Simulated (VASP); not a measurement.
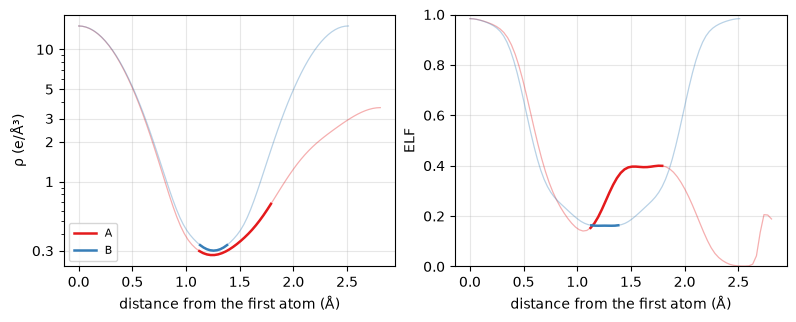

The picture shows: Ti$_{3}$Pt. Valence charge density (pseudo) and ELF along straight lines between neighbouring atoms. Thin, pale parts lie inside the atomic spheres.

Space group Pm-3n; a structure from a database of computed crystals, not necessarily the ambient phase.

Method: Kohn-Sham DFT of a periodic cell, PBE, VASP PAW PBE potentials, recommended (VASP).

Core electrons are frozen (PAW), and the valence fields are smoothed inside the atomic spheres.

> Which curve belongs to which contact (Ti–Pt and Ti–Ti)? The first atom named is at distance zero.

Curve A: Ti–Pt (2.81 Å): ρ is about 0.31 e/Å³ halfway; the ELF is about 0.35 at the midpoint. Curve B: Ti–Ti (2.51 Å): the density is about 0.3 e/Å³ at the midpoint; the ELF is about 0.15 at the midpoint (no localised pair shows between them).

Time and hardware: the PBE single point behind this (8 atoms in its input) took 38 s of wall time on one MPI rank of Intel Xeon 6975P-C (Granite Rapids). Launch command: `mpirun -np 1 vasp_std > vasp.out`. The host was shared with other jobs.
